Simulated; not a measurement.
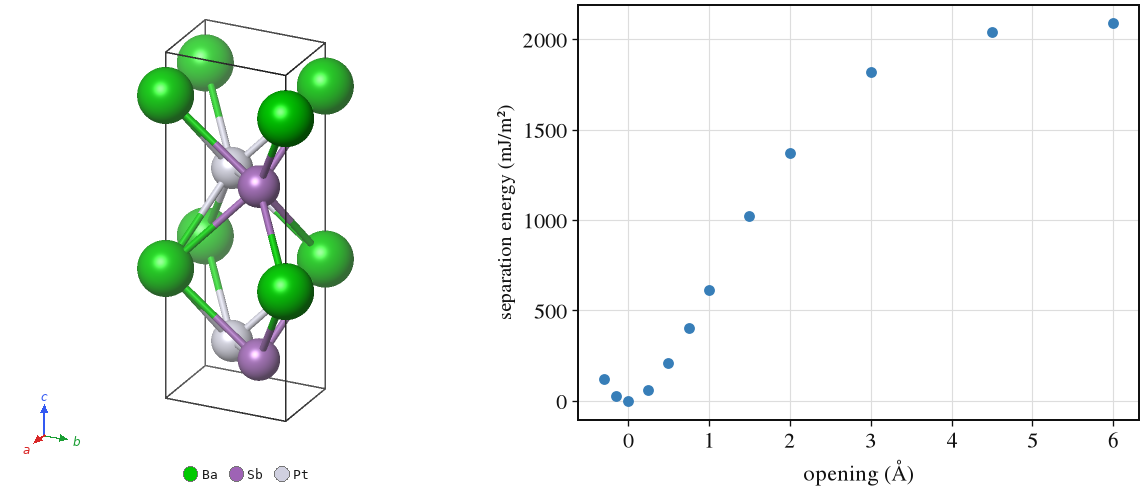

Plotted: separation energy against opening for BaSbPt, space group P-6m2 (No. 187). The cell is drawn beside the plot.

The given structure:
```
CELL_PARAMETERS angstrom
-4.54441 0.00000 0.00000
-2.27221 -3.93558 0.00000
0.00000 0.00000 9.65191
ATOMIC_POSITIONS crystal
Ba 0.00000 0.00000 0.37500
Ba 0.00000 0.00000 0.87500
Sb 0.66667 0.66667 0.12500
Sb 0.66667 0.66667 0.62500
Pt 0.33333 0.33333 0.12500
Pt 0.33333 0.33333 0.62500
```

Computed with an electronic-structure code: rigid opening of a crystal across a plane by lengthening cell vector c along the normal, one cut a cell, unrelaxed, by plane-wave density functional theory with PAW datasets, free energies less that of the undisturbed cell; scalar-relativistic. Level: PBEsol, no spin polarisation.

- wave cutoff: 420 eV
- k mesh: 12×12×5
- occupations: Gaussian
- smearing width: 0.15 eV
- k shift: (0, 0, 0) (mesh steps)
- start: relaxed
- height of the cut: 0 (fraction of cell vector c)

> What work of separation does the curve reach?

The energy levels off at about 2090 mJ/m², the work of separating the two rigid halves, or 1040 mJ/m² for each new face on average.

> Is the given structure stable along this path?

Yes: the energy rises on both sides of the starting structure, which is therefore a minimum along this path.

Cost: 12 of the runs behind this (PBEsol single point; inputs of 6 atoms) took 20 to 71 s of wall time each (median 31 s), on 2 threads of AMD EPYC 7B13 (Zen 3). Launch command: `dft run input.yaml --threads 2 --pin off --max-ram 5120MiB --backend cpu --events-out ev --progress --plain --runs-dir out`. The hosts were shared with other jobs. The program was a development build.
